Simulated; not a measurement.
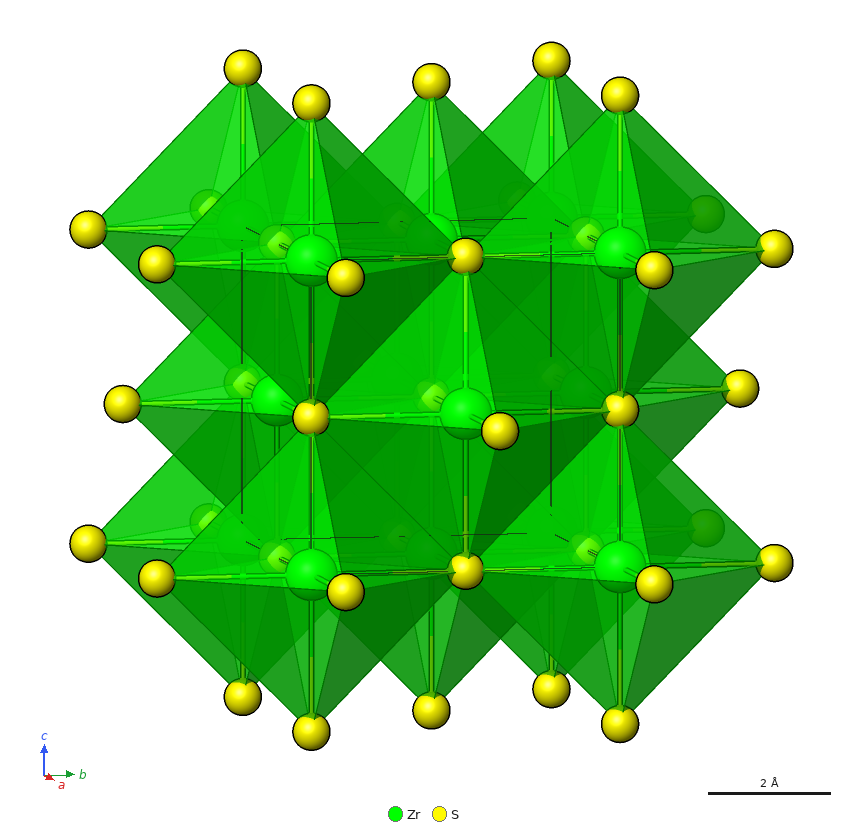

An orthographic polyhedral view of the structure, slightly off an axis. The wireframe shows the conventional unit cell. Some neighbours outside the box are added.

ZrS, space group Fm-3m (No. 225), a = 5.22 Å, b = 5.22 Å, c = 5.22 Å, α = 90.00°, β = 90.00°, γ = 90.00°.

Electronic-structure method: unnamed code, DFT r2SCAN, scalar-relativistic, plane waves, PAW. Parameters: plane-wave cutoff 500 eV, k-points about 0.17 Å⁻¹ apart, Gaussian smearing of 0.15 eV, no spin polarisation.

Is the electronic structure metallic or gapped?

No gap: in this calculation bands cross the Fermi level.

What is the computed pressure?

The computed pressure is 0.0 GPa, close to zero.

Source of the structure: a structure as deposited in the Crystallography Open Database. Earlier steps of the study may have refined or changed the cell and positions. The program was used for an electronic-structure calculation on it.

Time and hardware: the r2SCAN single point behind this (2 atoms in its input) took 2.4 s of wall time on one thread of AMD EPYC 9R45 (Zen 5), with a peak memory of 0.5 GiB. The host was shared, and the program was a development build.
